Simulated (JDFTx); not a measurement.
## SrB₆: geometry relaxation (part 3 of 3)

The same run, continued: SrB₆ (7 atoms in the cell); Kohn-Sham DFT of a periodic cell, PBEsol, PseudoDojo-SR-PBEsol-0.4.1-standard, no spin polarisation (JDFTx 1.7.0 (patched build)); cutoff 1034.03 eV, 6×6×6 k-mesh, fermi-dirac of 0.05 eV. The structure derives from an entry of the Crystallography Open Database.

Geometry of the input (Å; fractional positions):
```
4.1900  0.0000  0.0000
0.0000  4.1900  0.0000
0.0000  0.0000  4.1900
Sr 0.0000  0.0000  0.0000
B  0.5000  0.7930  0.5000
B  0.5000  0.2070  0.5000
B  0.7930  0.5000  0.5000
B  0.2070  0.5000  0.5000
B  0.5000  0.5000  0.7930
B  0.5000  0.5000  0.2070
```

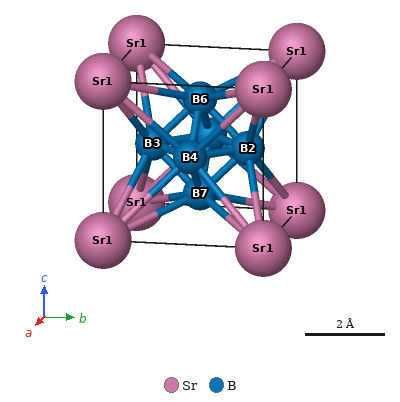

*The geometry at step 4 of the log (ball-and-stick view of the cell of the calculation, seen slightly off an axis; atoms are numbered from 1 in the order of the input).*

### Output, continued
```
-------- Electronic minimization -----------
Will mix electronic density at each iteration.
	FillingsUpdate:  mu: +0.329364376  nElectrons: 28.000000
	FillingsUpdate:  mu: +0.330108161  nElectrons: 28.000000
SCF: Cycle:  0   F: -48.155879939918130   dF: -3.303e-06   |Residual|: 5.085e-04   |deigs|: 4.649e-06
	FillingsUpdate:  mu: +0.330066143  nElectrons: 28.000000
SCF: Cycle:  1   F: -48.155880542048209   dF: -6.021e-07   |Residual|: 2.048e-04   |deigs|: 3.342e-05
	FillingsUpdate:  mu: +0.330050777  nElectrons: 28.000000
[... 4 further cycles ...]
SCF: Cycle:  6   F: -48.155880657287568   dF: -7.244e-10   |Residual|: 1.520e-06   |deigs|: 1.789e-05
	FillingsUpdate:  mu: +0.330055411  nElectrons: 28.000000
SCF: Cycle:  7   F: -48.155880657517201   dF: -2.296e-10   |Residual|: 8.525e-07   |deigs|: 1.793e-05
SCF: Converged (|Delta E|<1.000000e-09 for 2 iters).

Setting wave functions to eigenvectors of Hamiltonian
# Lattice vectors:
R =
[      7.88878            0            0  ]
[            0      7.88878            0  ]
[            0            0      7.88878  ]
unit cell volume = 490.94

# Strain tensor in Cartesian coordinates:
[  -0.00368495            0            0  ]
[            0  -0.00368495            0  ]
[            0            0  -0.00368495  ]

# Stress tensor in Cartesian coordinates [Eh/a0^3]:
[  -1.4711e-06            0            0  ]
[            0  -1.4711e-06            0  ]
[            0            0  -1.4711e-06  ]

# Ionic positions in lattice coordinates:
ion Sr   0.000000000000000  -0.000000000000000   0.000000000000000 1
ion B   0.500000000000000   0.797319125881090   0.500000000000000 1
ion B   0.500000000000000   0.202680874118910   0.500000000000000 1
ion B   0.797319125881090   0.500000000000000   0.500000000000000 1
ion B   0.202680874118910   0.500000000000000   0.500000000000000 1
ion B   0.500000000000000   0.500000000000000   0.797319125881090 1
ion B   0.500000000000000   0.500000000000000   0.202680874118910 1

# Forces in Cartesian coordinates:
force Sr   0.000000000000000  -0.000000000000000  -0.000000000000000 1
force B   0.000000000000000   0.000062506277006  -0.000000000000000 1
force B  -0.000000000000000  -0.000062506277006  -0.000000000000000 1
force B   0.000062506277006   0.000000000000000   0.000000000000000 1
force B  -0.000062506277007  -0.000000000000000   0.000000000000000 1
force B   0.000000000000000   0.000000000000000   0.000062506277006 1
force B   0.000000000000000   0.000000000000000  -0.000062506277006 1

# Energy components:
   Eewald =      -44.1726644587947845
       EH =        6.0980990110076378
     Eloc =      -25.0979592132359848
      Enl =        5.3666602759733806
      Exc =      -15.7555605681624993
 Exc_core =        3.7779971112597921
       KE =       21.6276398492810706
-------------------------------------
     Etot =      -48.1557879926713923
       TS =        0.0000926648458064
-------------------------------------
        F =      -48.1558806575172014

LatticeMinimize: Iter:   5  F: -48.155880657517201  |grad|_K:  2.200e-04  alpha:  1.000e+00  linmin:  2.007e-01

#--- Lowdin population analysis ---
# oxidation-state Sr +1.887
# oxidation-state B -0.284 -0.284 -0.284 -0.284 -0.284 -0.284

-------- Electronic minimization -----------
Will mix electronic density at each iteration.
	FillingsUpdate:  mu: +0.330055411  nElectrons: 28.000000
	FillingsUpdate:  mu: +0.330049392  nElectrons: 28.000000
SCF: Cycle:  0   F: -48.155880714180974   dF: -1.450e-08   |Residual|: 4.648e-05   |deigs|: 2.029e-05
	FillingsUpdate:  mu: +0.330043525  nElectrons: 28.000000
SCF: Cycle:  1   F: -48.155880723260729   dF: -9.080e-09   |Residual|: 3.054e-05   |deigs|: 2.378e-05
	FillingsUpdate:  mu: +0.330036071  nElectrons: 28.000000
SCF: Cycle:  2   F: -48.155880725606252   dF: -2.346e-09   |Residual|: 1.526e-05   |deigs|: 3.264e-05
	FillingsUpdate:  mu: +0.330038903  nElectrons: 28.000000
SCF: Cycle:  3   F: -48.155880726247986   dF: -6.417e-10   |Residual|: 3.791e-06   |deigs|: 4.253e-05
	FillingsUpdate:  mu: +0.330038338  nElectrons: 28.000000
SCF: Cycle:  4   F: -48.155880726321222   dF: -7.324e-11   |Residual|: 4.690e-07   |deigs|: 4.245e-05
SCF: Converged (|Delta E|<1.000000e-09 for 2 iters).

Setting wave functions to eigenvectors of Hamiltonian
# Lattice vectors:
R =
[      7.88901            0            0  ]
[            0      7.88901            0  ]
[            0            0      7.88901  ]
unit cell volume = 490.984

# Strain tensor in Cartesian coordinates:
[  -0.00365535            0            0  ]
[            0  -0.00365535            0  ]
[            0            0  -0.00365535  ]

# Stress tensor in Cartesian coordinates [Eh/a0^3]:
[ -8.82333e-07            0            0  ]
[            0 -8.82333e-07            0  ]
[            0            0 -8.82333e-07  ]

# Ionic positions in lattice coordinates:
ion Sr   0.000000000000000  -0.000000000000000   0.000000000000000 1
ion B   0.500000000000000   0.797330436669250   0.500000000000000 1
ion B   0.500000000000000   0.202669563330750   0.500000000000000 1
ion B   0.797330436669250   0.500000000000000   0.500000000000000 1
ion B   0.202669563330750   0.500000000000000   0.500000000000000 1
ion B   0.500000000000000   0.500000000000000   0.797330436669250 1
ion B   0.500000000000000   0.500000000000000   0.202669563330750 1

# Forces in Cartesian coordinates:
force Sr  -0.000000000000000   0.000000000000000   0.000000000000000 1
force B   0.000000000000000  -0.000001804521048   0.000000000000000 1
force B  -0.000000000000000   0.000001804521049   0.000000000000000 1
force B  -0.000001804521049  -0.000000000000000   0.000000000000000 1
force B   0.000001804521050   0.000000000000000   0.000000000000000 1
force B  -0.000000000000000  -0.000000000000000  -0.000001804521049 1
force B  -0.000000000000000   0.000000000000000   0.000001804521048 1

# Energy components:
   Eewald =      -44.1718239945001017
       EH =        6.0980885276082368
     Eloc =      -25.0983108929979721
      Enl =        5.3667256546021607
      Exc =      -15.7553274228131368
 Exc_core =        3.7779971111673323
       KE =       21.6268629463873197
-------------------------------------
     Etot =      -48.1557880705461514
       TS =        0.0000926557750732
-------------------------------------
        F =      -48.1558807263212216

LatticeMinimize: Iter:   6  F: -48.155880726321222  |grad|_K:  9.487e-05  alpha:  1.000e+00  linmin: -2.234e-01

#--- Lowdin population analysis ---
# oxidation-state Sr +1.887
# oxidation-state B -0.284 -0.284 -0.284 -0.284 -0.284 -0.284

-------- Electronic minimization -----------
Will mix electronic density at each iteration.
	FillingsUpdate:  mu: +0.330038338  nElectrons: 28.000000
	FillingsUpdate:  mu: +0.330020048  nElectrons: 28.000000
SCF: Cycle:  0   F: -48.155880741292570   dF: -5.538e-10   |Residual|: 2.098e-06   |deigs|: 3.362e-05
	FillingsUpdate:  mu: +0.330019711  nElectrons: 28.000000
SCF: Cycle:  1   F: -48.155880744511130   dF: -3.219e-09   |Residual|: 4.852e-06   |deigs|: 8.492e-05
	FillingsUpdate:  mu: +0.330019849  nElectrons: 28.000000
SCF: Cycle:  2   F: -48.155880744503506   dF: +7.624e-12   |Residual|: 5.887e-06   |deigs|: 6.387e-05
	FillingsUpdate:  mu: +0.330019331  nElectrons: 28.000000
SCF: Cycle:  3   F: -48.155880744558004   dF: -5.450e-11   |Residual|: 3.079e-06   |deigs|: 4.828e-05
	FillingsUpdate:  mu: +0.330018994  nElectrons: 28.000000
SCF: Cycle:  4   F: -48.155880744577772   dF: -1.977e-11   |Residual|: 1.151e-06   |deigs|: 4.323e-05
SCF: Converged (|Delta E|<1.000000e-09 for 2 iters).

Setting wave functions to eigenvectors of Hamiltonian
# Lattice vectors:
R =
[      7.88914            0            0  ]
[            0      7.88914            0  ]
[            0            0      7.88914  ]
unit cell volume = 491.008

# Strain tensor in Cartesian coordinates:
[  -0.00363902            0            0  ]
[            0  -0.00363902            0  ]
[            0            0  -0.00363902  ]

# Stress tensor in Cartesian coordinates [Eh/a0^3]:
[ -6.20635e-07            0            0  ]
[            0 -6.20635e-07            0  ]
[            0            0 -6.20635e-07  ]

# Ionic positions in lattice coordinates:
ion Sr   0.000000000000000  -0.000000000000000   0.000000000000000 1
ion B   0.500000000000000   0.797330158325112   0.500000000000000 1
ion B   0.500000000000000   0.202669841674888   0.500000000000000 1
ion B   0.797330158325112   0.500000000000000   0.500000000000000 1
ion B   0.202669841674888   0.500000000000000   0.500000000000000 1
ion B   0.500000000000000   0.500000000000000   0.797330158325112 1
ion B   0.500000000000000   0.500000000000000   0.202669841674888 1

# Forces in Cartesian coordinates:
force Sr   0.000000000000000   0.000000000000000  -0.000000000000000 1
force B  -0.000000000000000  -0.000003915235365  -0.000000000000000 1
force B  -0.000000000000000   0.000003915235364  -0.000000000000000 1
force B  -0.000003915235364   0.000000000000000   0.000000000000000 1
force B   0.000003915235364  -0.000000000000000   0.000000000000000 1
force B   0.000000000000000  -0.000000000000000  -0.000003915235365 1
force B   0.000000000000000  -0.000000000000000   0.000003915235364 1

# Energy components:
   Eewald =      -44.1710882481539429
       EH =        6.0982908361384620
     Eloc =      -25.0990495500735911
      Enl =        5.3667449889998515
      Exc =      -15.7552279803792512
 Exc_core =        3.7779971112405182
       KE =       21.6265447590007653
-------------------------------------
     Etot =      -48.1557880832271792
       TS =        0.0000926613505906
-------------------------------------
        F =      -48.1558807445777717

LatticeMinimize: Iter:   7  F: -48.155880744577772  |grad|_K:  6.735e-05  alpha:  1.000e+00  linmin: -9.857e-01
LatticeMinimize: Converged (|Delta F|<1.000000e-06 for 2 iters).

#--- Lowdin population analysis ---
# oxidation-state Sr +1.887
# oxidation-state B -0.284 -0.284 -0.284 -0.284 -0.284 -0.284

Dumping 'run.eigStats' ...
	eMin: -0.938648 at state 0 ( [ +0.000000 +0.000000 +0.000000 ] spin 0 )
	HOMO: +0.327173 at state 2 ( [ +0.000000 +0.000000 +0.333333 ] spin 0 )
	mu  : +0.330019
	LUMO: +0.330953 at state 3 ( [ +0.000000 +0.000000 +0.500000 ] spin 0 )
	eMax: +0.617339 at state 19 ( [ +0.500000 +0.500000 +0.500000 ] spin 0 )
	HOMO-LUMO gap: +0.003780
	Optical gap  : +0.008003 at state 3 ( [ +0.000000 +0.000000 +0.500000 ] spin 0 )
Done!
```

### Trajectory as extended XYZ (Å, eV, eV/Å), 8 frames, from step=0 to step=7
```
7
Lattice="4.1900 0.0000 0.0000 0.0000 4.1900 0.0000 0.0000 0.0000 4.1900" Properties=species:S:1:pos:R:3:forces:R:3 step=0 energy=-1310.33278
Sr    0.0000    0.0000    0.0000    0.0000   0.0000   0.0000
B     2.0950    3.3227    2.0950    0.0000   0.9893   0.0000
B     2.0950    0.8673    2.0950    0.0000  -0.9893   0.0000
B     3.3227    2.0950    2.0950    0.9893   0.0000   0.0000
B     0.8673    2.0950    2.0950   -0.9893   0.0000   0.0000
B     2.0950    2.0950    3.3227    0.0000   0.0000   0.9893
B     2.0950    2.0950    0.8673    0.0000   0.0000  -0.9893
7
Lattice="4.1898 0.0000 0.0000 0.0000 4.1898 0.0000 0.0000 0.0000 4.1898" Properties=species:S:1:pos:R:3:forces:R:3 step=1 energy=-1310.37560
Sr    0.0000    0.0000    0.0000    0.0000   0.0000   0.0000
B     2.0949    3.3327    2.0949    0.0000   0.4108   0.0000
B     2.0949    0.8571    2.0949    0.0000  -0.4108   0.0000
B     3.3327    2.0949    2.0949    0.4108   0.0000   0.0000
B     0.8571    2.0949    2.0949   -0.4108   0.0000   0.0000
B     2.0949    2.0949    3.3327    0.0000   0.0000   0.4108
B     2.0949    2.0949    0.8571    0.0000   0.0000  -0.4108
7
Lattice="4.1864 0.0000 0.0000 0.0000 4.1864 0.0000 0.0000 0.0000 4.1864" Properties=species:S:1:pos:R:3:forces:R:3 step=2 energy=-1310.38592
Sr    0.0000    0.0000    0.0000    0.0000   0.0000   0.0000
B     2.0932    3.3372    2.0932    0.0000   0.0001   0.0000
B     2.0932    0.8492    2.0932    0.0000  -0.0001   0.0000
B     3.3372    2.0932    2.0932    0.0001   0.0000   0.0000
B     0.8492    2.0932    2.0932   -0.0001   0.0000   0.0000
B     2.0932    2.0932    3.3372    0.0000   0.0000   0.0001
B     2.0932    2.0932    0.8492    0.0000   0.0000  -0.0001
7
Lattice="4.1841 0.0000 0.0000 0.0000 4.1841 0.0000 0.0000 0.0000 4.1841" Properties=species:S:1:pos:R:3:forces:R:3 step=3 energy=-1310.38678
Sr    0.0000    0.0000    0.0000    0.0000   0.0000   0.0000
B     2.0920    3.3354    2.0920    0.0000   0.0082   0.0000
B     2.0920    0.8487    2.0920    0.0000  -0.0082   0.0000
B     3.3354    2.0920    2.0920    0.0082   0.0000   0.0000
B     0.8487    2.0920    2.0920   -0.0082   0.0000   0.0000
B     2.0920    2.0920    3.3354    0.0000   0.0000   0.0082
B     2.0920    2.0920    0.8487    0.0000   0.0000  -0.0082
7
Lattice="4.1764 0.0000 0.0000 0.0000 4.1764 0.0000 0.0000 0.0000 4.1764" Properties=species:S:1:pos:R:3:forces:R:3 step=4 energy=-1310.38820
Sr    0.0000    0.0000    0.0000    0.0000   0.0000   0.0000
B     2.0882    3.3294    2.0882    0.0000   0.0266   0.0000
B     2.0882    0.8470    2.0882    0.0000  -0.0266   0.0000
B     3.3294    2.0882    2.0882    0.0266   0.0000   0.0000
B     0.8470    2.0882    2.0882   -0.0266   0.0000   0.0000
B     2.0882    2.0882    3.3294    0.0000   0.0000   0.0266
B     2.0882    2.0882    0.8470    0.0000   0.0000  -0.0266
7
Lattice="4.1746 0.0000 0.0000 0.0000 4.1746 0.0000 0.0000 0.0000 4.1746" Properties=species:S:1:pos:R:3:forces:R:3 step=5 energy=-1310.38827
Sr    0.0000    0.0000    0.0000    0.0000   0.0000   0.0000
B     2.0873    3.3285    2.0873    0.0000   0.0032   0.0000
B     2.0873    0.8461    2.0873    0.0000  -0.0032   0.0000
B     3.3285    2.0873    2.0873    0.0032   0.0000   0.0000
B     0.8461    2.0873    2.0873   -0.0032   0.0000   0.0000
B     2.0873    2.0873    3.3285    0.0000   0.0000   0.0032
B     2.0873    2.0873    0.8461    0.0000   0.0000  -0.0032
7
Lattice="4.1747 0.0000 0.0000 0.0000 4.1747 0.0000 0.0000 0.0000 4.1747" Properties=species:S:1:pos:R:3:forces:R:3 step=6 energy=-1310.38827
Sr    0.0000    0.0000    0.0000    0.0000   0.0000   0.0000
B     2.0873    3.3286    2.0873    0.0000  -0.0001   0.0000
B     2.0873    0.8461    2.0873    0.0000   0.0001   0.0000
B     3.3286    2.0873    2.0873   -0.0001   0.0000   0.0000
B     0.8461    2.0873    2.0873    0.0001   0.0000   0.0000
B     2.0873    2.0873    3.3286    0.0000   0.0000  -0.0001
B     2.0873    2.0873    0.8461    0.0000   0.0000   0.0001
7
Lattice="4.1748 0.0000 0.0000 0.0000 4.1748 0.0000 0.0000 0.0000 4.1748" Properties=species:S:1:pos:R:3:forces:R:3 step=7 energy=-1310.38827
Sr    0.0000    0.0000    0.0000    0.0000   0.0000   0.0000
B     2.0874    3.3287    2.0874    0.0000  -0.0002   0.0000
B     2.0874    0.8461    2.0874    0.0000   0.0002   0.0000
B     3.3287    2.0874    2.0874   -0.0002   0.0000   0.0000
B     0.8461    2.0874    2.0874    0.0002   0.0000   0.0000
B     2.0874    2.0874    3.3287    0.0000   0.0000  -0.0002
B     2.0874    2.0874    0.8461    0.0000   0.0000   0.0002
```

### Key numbers

- outcome: converged
- space group (tolerance 0.01 Å): Pm-3m (221)
- electrons treated: 28
- free energy: −1310.3883 eV
- Fermi energy: 8.980 eV
- gap on the k-point mesh: 0.10 eV
- pressure: 0.02 GPa
- final volume: 72.76 Å³
- largest force (length of the vector) at the end: under 0.001 eV/Å
- final cell: a = 4.175 Å, b = 4.175 Å, c = 4.175 Å, α = 90.00°, β = 90.00°, γ = 90.00°
- hardware: 1 thread of Intel Xeon @ 2.50GHz (Skylake/Cascade Lake), 32 GiB of memory available, shared host
- wall time: 10 min
- peak memory: 0.22 GiB
